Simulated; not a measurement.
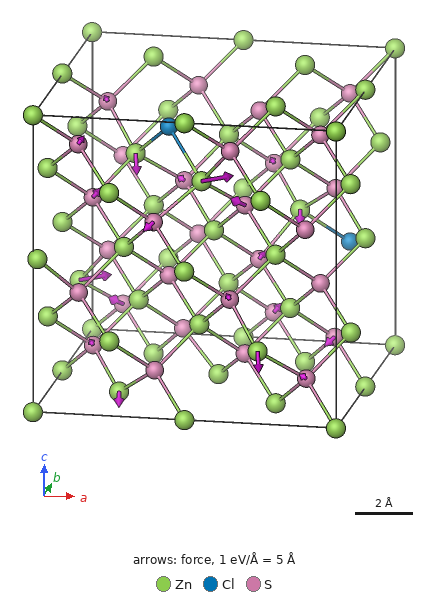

Starting geometry of a defect cell of composition Zn$_{16}$S$_{15}$Cl (cell charge +1) with the computed forces as purple arrows. A ball-and-stick model of the conventional cell (2 times the calculation's cell), seen slightly off an axis. Lengths and directions refer to the drawn axes.

Case: Cl on a S site (d), charge +1, atoms relaxed at the host's cell.

Method: DFT PBE, scalar-relativistic, plane waves, PAW.

The input:
```yaml
crystal:
  lattice:
    - [5.4423087469, 5.4423087469, 5.4423087469]
    - [-5.4423087469, -5.4423087469, 5.4423087469]
    - [5.4423087469, -5.4423087469, -5.4423087469]
  atoms:
    - { symbol: Zn, position: [0.2523008472, 0.2510197842, 0.4745222076] }
    - { symbol: Zn, position: [0.4987735682, -0.0021477612, 0.4972983941] }
    - { symbol: Zn, position: [0.2502499324, 0.5021770231, 0.2501207835] }
    - { symbol: Zn, position: [0.5023976153, 0.2500211952, 0.2501322098] }
    - { symbol: Zn, position: [0.7495497138, 0.0014794595, 0.2487390493] }
    - { symbol: Zn, position: [0.7495532077, 0.7493102702, 0.5009137883] }
    - { symbol: Zn, position: [-0.0019045316, 0.4985696883, 0.4972999559] }
    - { symbol: Zn, position: [0.2527332179, -0.0219272084, 0.7500138577] }
    - { symbol: Zn, position: [0.2502558902, 0.7507220777, 0.0016128545] }
    - { symbol: Zn, position: [0.5232267127, 0.5227944245, 0.0227138623] }
    - { symbol: Zn, position: [0.7509625613, 0.2500355321, 0.001609377] }
    - { symbol: Zn, position: [-0.0018956196, -0.0021253899, -0.0020238586] }
    - { symbol: Zn, position: [0.0016972389, 0.7493333582, 0.2487657283] }
    - { symbol: Zn, position: [0.502397528, 0.7507063687, 0.7494553882] }
    - { symbol: Zn, position: [0.7509588618, 0.5021898634, 0.7494842157] }
    - { symbol: Zn, position: [-0.0257843732, 0.2478990023, 0.7451560945] }
    - { symbol: Cl, position: [0.2510800332, 0.2505004733, 0.7493530208] }
    - { symbol: S, position: [0.5027259556, 0.001088283, 0.7494639312] }
    - { symbol: S, position: [0.250241291, 0.5024858957, 0.500489346] }
    - { symbol: S, position: [0.5027438639, 0.2500293413, 0.5005174265] }
    - { symbol: S, position: [0.7488335047, -0.0024589469, 0.4969712991] }
    - { symbol: S, position: [0.7502483427, 0.7500205628, 0.7494554424] }
    - { symbol: S, position: [0.0013166179, 0.5024892586, 0.7494576158] }
    - { symbol: S, position: [0.2502458687, 0.0010812163, 0.001901489] }
    - { symbol: S, position: [0.2502362968, 0.7500208122, 0.249444066] }
    - { symbol: S, position: [0.4991821159, 0.4989563256, 0.2508412094] }
    - { symbol: S, position: [0.7502480793, 0.2500283119, 0.2494455033] }
    - { symbol: S, position: [-0.0022076878, -0.0024329753, 0.2480365549] }
    - { symbol: S, position: [-0.0021944613, 0.7486386549, 0.4970093842] }
    - { symbol: S, position: [0.4991830599, 0.7514097123, -0.0016109519] }
    - { symbol: S, position: [0.7516419482, 0.4989615086, -0.0016028977] }
    - { symbol: S, position: [0.001319501, 0.2500236127, 0.0018981648] }
  host:
    lattice:
      - [0.0, 2.7211543734, 2.7211543734]
      - [2.7211543734, 0.0, 2.7211543734]
      - [2.7211543734, 2.7211543734, 0.0]
    atoms:
      - { symbol: Zn, position: [0.0, 0.0, 0.0] }
      - { symbol: S, position: [0.25, 0.25, 0.25] }
total_charge: 1
basis:
  ecutwfc: 420
  xc_grid: 2
kpoints:
  mp_grid: { grid: [2, 2, 2], shift: [0.5, 0.5, 0.5] }
hamiltonian:
  xc: pbe
scf:
  occupations: { method: gaussian, width: 0.01 }
output:
  forces: true
  stress: false
  eigenvalues: true
  charged_corrections:
    defect_position: [0.25, 0.25, 0.75]
    epsilon: [[9.3732, 0.0, 0.0], [0.0, 9.3732, 0.0], [0.0, 0.0, 9.3732]]
relax:
  adjacent_minimum: "off"
  f_tol: 0.025
  max_steps: 45
```

Launched with:
```bash
dft run input.yaml --threads 4 --pin off --max-ram 10240MiB --backend cpu --events-out ev --progress --plain --runs-dir out
```

> Is this structure relaxed? If not, where do the atoms go?

It isn't relaxed: the largest force vector, on Zn16, is 0.27 eV/Å. The final displacements follow the starting forces only in part (cosine between the two patterns 0.75). The atom that moves furthest is Zn16 (0.031 Å along [1 1 0]). By element the largest moves are Zn 0.031 Å, Cl 0.007 Å, S 0.005 Å. The cell stays as it was. Near-neighbour distances that change, for instance: Zn16–S32 2.340 → 2.309 Å, Zn16–S21 2.285 → 2.308 Å, Zn8–S29 2.327 → 2.309 Å, Zn10–Cl17 2.570 → 2.584 Å. The energy falls by 8.4 meV per cell of the calculation in 2 accepted moves (3 points after the start). Largest force component: 0.2 eV/Å at the start, 0.0015 eV/Å at the end. 1 step only repeated the SCF at the same geometry.

Limits of the set-up: the cell is charged, on a uniform background, and energies carry no finite-size correction.

Timing: the PBE relaxation behind this (32 atoms in its input) took 71 s (wall time) on 4 threads of Arm Neoverse V2, with a peak memory of 2.3 GiB. The machine was shared with other jobs. The program was a development build.
